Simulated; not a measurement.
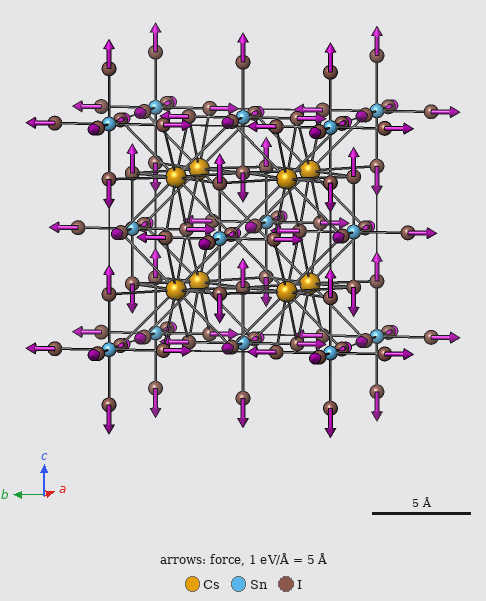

Starting geometry of a crystal of Cs2SnI6 (set up in Fm-3m) with the computed forces as purple arrows. The picture is a ball-and-stick view of the conventional cell (4 times the calculation's cell), seen from a free direction. Lengths and directions refer to the drawn axes.

Theory: DFT, PBE, plane-wave PAW, default files, scalar-relativistic.

Input file:
```yaml
crystal:
  lattice:
    - [0.0, 5.815, 5.815]
    - [5.815, 0.0, 5.815]
    - [5.815, 5.815, 0.0]
  atoms:
    - { symbol: Cs, position: [0.25, 0.25, 0.25] }
    - { symbol: Cs, position: [0.75, 0.75, 0.75] }
    - { symbol: Sn, position: [0.0, 0.0, 0.0] }
    - { symbol: I, position: [0.755, 0.245, 0.245] }
    - { symbol: I, position: [0.245, 0.755, 0.245] }
    - { symbol: I, position: [0.245, 0.755, 0.755] }
    - { symbol: I, position: [0.755, 0.245, 0.755] }
    - { symbol: I, position: [0.245, 0.245, 0.755] }
    - { symbol: I, position: [0.755, 0.755, 0.245] }
kpoints:
  mp_grid: { grid: [5, 5, 5] }
scf:
  occupations: { method: fermi_dirac, width: 0.02 }
hamiltonian:
  xc: pbe
  pseudopotentials: { kind: paw }
output:
  forces: true
  stress: true
  populations: true
  efg:
    quadrupole_moments_barn: { Cs: -0.00343, Sn: -0.132, I: -0.68822 }
    contact_densities: true
  write_density: true
  write_potential: true
  elf: true
  volumetric_format: npy
relax:
  f_tol: 0.02
  max_steps: 60
```

Launched with:
```bash
dft run input.yaml --threads 4 --pin off --max-ram 8192MiB --backend cpu --events-out ev --progress --plain --runs-dir out
```

Q: Is this structure relaxed? If not, where do the atoms go?

A: It isn't relaxed: the largest force vector, on I atoms, is 0.31 eV/Å. The atoms end up moving mostly along the starting forces (cosine between the two patterns 1.00). After 1 accepted move (2 points after the start) the energy has fallen by 4.4 meV per atom. The largest force component goes from 0.31 to 0.0047 eV/Å. 1 step only repeated the SCF at the same geometry. The largest moves, 0.044 Å, are those of I4, I5, I6, I7, I8 and I9. I7 goes along −b. Sn and Cs stay in place. The lattice vectors keep their values. Near-neighbour distances that change, for instance: Sn3–I4 2.849 → 2.893 Å. The space group stays Fm-3m (No. 225). The run took 18 s on 4 threads of Arm Neoverse V1 (shared host), peak memory 1.3 GiB.
